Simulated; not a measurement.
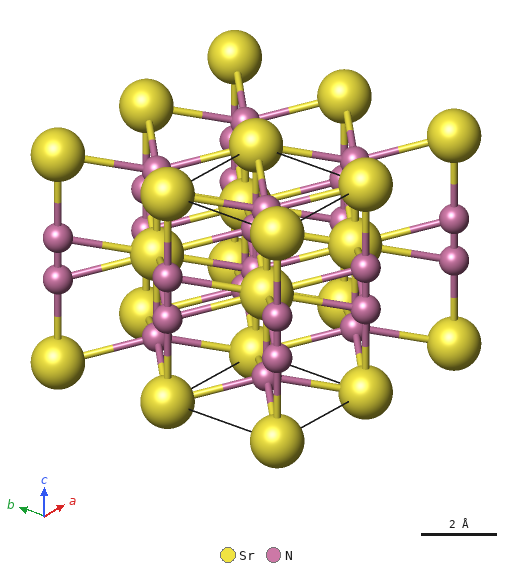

Solid SrN$_{2}$ (set up in I4/mmm), before the relaxation. A ball-and-stick model of the conventional cell (2 times the calculation's cell), repeated 2 × 2 × 1 with one cell outlined, seen from a free direction. Lengths and directions refer to the drawn axes.

Case: volume × 0.94, shape and atoms relaxed.

All numbers below come from an electronic-structure code, DFT PBE, scalar-relativistic, plane waves, PAW.

Input file:
```yaml
crystal:
  lattice:
    - [-1.8787062322, 1.8787062322, 3.0937026142]
    - [1.8787062322, -1.8787062322, 3.0937026142]
    - [1.8787062322, 1.8787062322, -3.0937026142]
  atoms:
    - { symbol: Sr, position: [0.0, 0.0, 0.0] }
    - { symbol: "N", position: [0.4000925332, 0.4000925332, 0.0] }
    - { symbol: "N", position: [0.5999074668, 0.5999074668, 0.0] }
basis:
  ecutwfc: 420
kpoints:
  mp_grid: { grid: [16, 16, 16] }
hamiltonian:
  xc: pbe
scf:
  occupations: { method: gaussian, width: 0.1 }
output:
  forces: true
  stress: true
  eigenvalues: true
relax:
  adjacent_minimum: "off"
  f_tol: 0.01
  max_steps: 30
  cell: { stress_tol: 0.1, fix: [volume] }
```

Launched with:
```bash
dft run input.yaml --threads 1 --pin off --max-ram 2560MiB --backend cpu --events-out ev --progress --plain --runs-dir out
```

> What does the optimiser find from here?

The atoms keep their places relative to the cell (all moves are under 0.005 Å). The drawn cell changes at constant volume: a = b 3.757 → 3.750 Å (−0.2 %), c 6.187 → 6.213 Å (+0.4 %). Near-neighbour distances that change, for instance: N2–N3 1.236 → 1.249 Å, Sr1–N2 2.476 → 2.482 Å, Sr1–N2 (another image) 2.728 → 2.724 Å. The space group stays I4/mmm (No. 139). After 3 accepted moves (4 points after the start) the energy has fallen by 1.6 meV per atom. The largest force component goes from 0.7 to 0.00054 eV/Å. Pressure: 5.87 GPa at the start and 4.75 GPa at the end. At 1 point the geometry stayed and the basis and grid were re-selected for the new cell (energy shift of less than 0.05 meV per atom at most each time). The run took 2.7 min on 1 thread of Intel(R) Xeon(R) Processor @ 2.50GHz (Skylake/Cascade Lake), on a shared host, peak memory 0.51 GiB.
